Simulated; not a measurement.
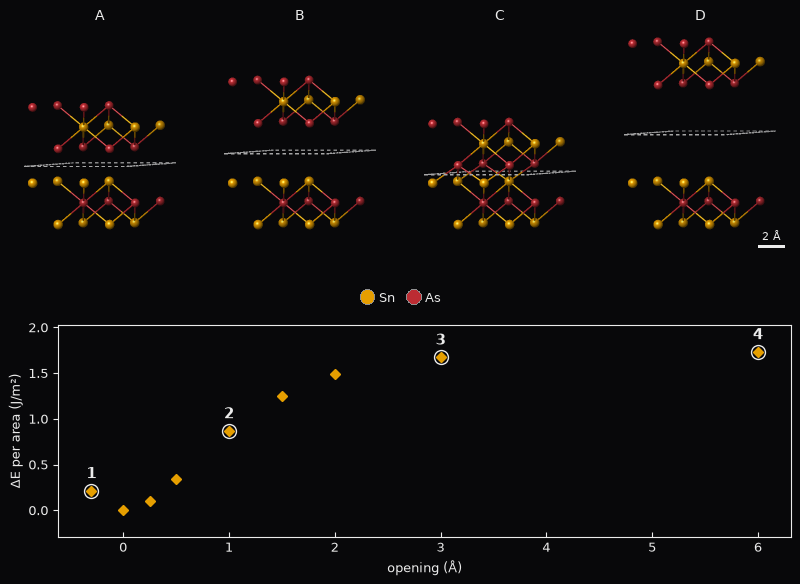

Energy scan for a crystal of SnAs (Fm-3m), in which the crystal is pulled apart rigidly along the normal of the (1 1 1) plane of the conventional cell, at a cut between a plane of Sn below and one of As above, 1.65 Å apart. One cut stands in each cell, which starts 9.9 Å high; nothing is relaxed, and the dashed outline marks the cut. The frames are shuffled; the numbered points of the plot belong to them. The picture is a ball-and-stick view of the layers on both sides of the cut, seen from the side, nearly along the cut plane.

Level of theory: DFT PBEsol, scalar-relativistic, plane waves, PAW. Settings: plane-wave cutoff 420 eV; k-point mesh 17 × 17 × 6; occupations gaussian; smearing width 0.15 eV; no spin polarisation. Energies (free energies at the smearing named) are counted from the relaxed crystal.

> Match the frames to the points.

Point 1 is frame C (the opening −0.30 Å, 0.217 J/m²); 2 is frame A (the opening 1.00 Å, 0.871 J/m²); 3 is frame B (the opening 3.00 Å, 1.676 J/m²); 4 is frame D (the opening 6.00 Å, 1.736 J/m²). At the widest opening, 6.00 Å, the energy has risen by 1.736 J/m², where the curve has levelled off: this is the ideal work of separation, the sum of the two unrelaxed surface energies of a slab 9.9 Å thick. The steepest rise lies between 0.50 Å and 1.00 Å, with a mean traction of about 10 GPa. Pressing the cut together by 0.30 Å costs 0.217 J/m².

Cost: 9 of the runs behind this (PBEsol single point; inputs of 6 atoms) took 47 to 76 s of wall time each (median 62 s), on 2 threads of Arm Neoverse V2. Launch command: `dft run input.yaml --threads 2 --pin off --max-ram 5120MiB --backend cpu --events-out ev --progress --plain --runs-dir out`. The hosts were shared, so the times are rough. The program was a development build.
